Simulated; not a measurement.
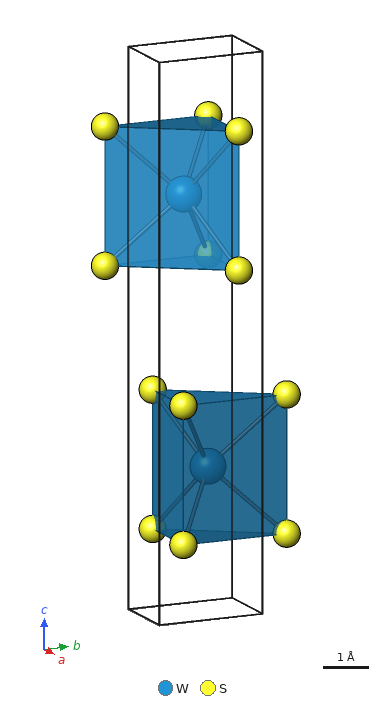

We look at a polyhedral model of the crystal slightly off an axis. The frame is the unit cell; atoms at its boundary are shown with their periodic copies. Some neighbours outside the box are added.

WS2, a = 3.08 Å, b = 3.14 Å, c = 12.74 Å, α = 90.00°, β = 90.00°, γ = 119.38°.

All computed values are from the program, DFT PBEsol, scalar-relativistic, plane waves, PAW. Settings: wavefunction cutoff 420 eV, a 12×12×2 k-point grid, Gaussian smearing of 0.02 eV, no spin polarisation.

**Is it conducting or gapped at this level?**

A semiconductor at this level, with a gap of 1.12 eV.

**What pressure does the calculation give for this cell?**

The computed pressure is 1.7 GPa (compressed: it would expand). The stress isn't hydrostatic: its largest component is 5.0 GPa in size.

The structure comes from a structure listed in the Materials Project. Later steps of the study changed the cell or its atoms. It went into a calculation with the program.

Cost: the run behind this (6 atoms in its input, 3 SCF iterations) took 2 min (wall time) on one thread of Intel Xeon at 2.5 GHz (Skylake/Cascade Lake), with a peak memory of 0.63 GiB. The host was shared with other jobs. The program was a development build.
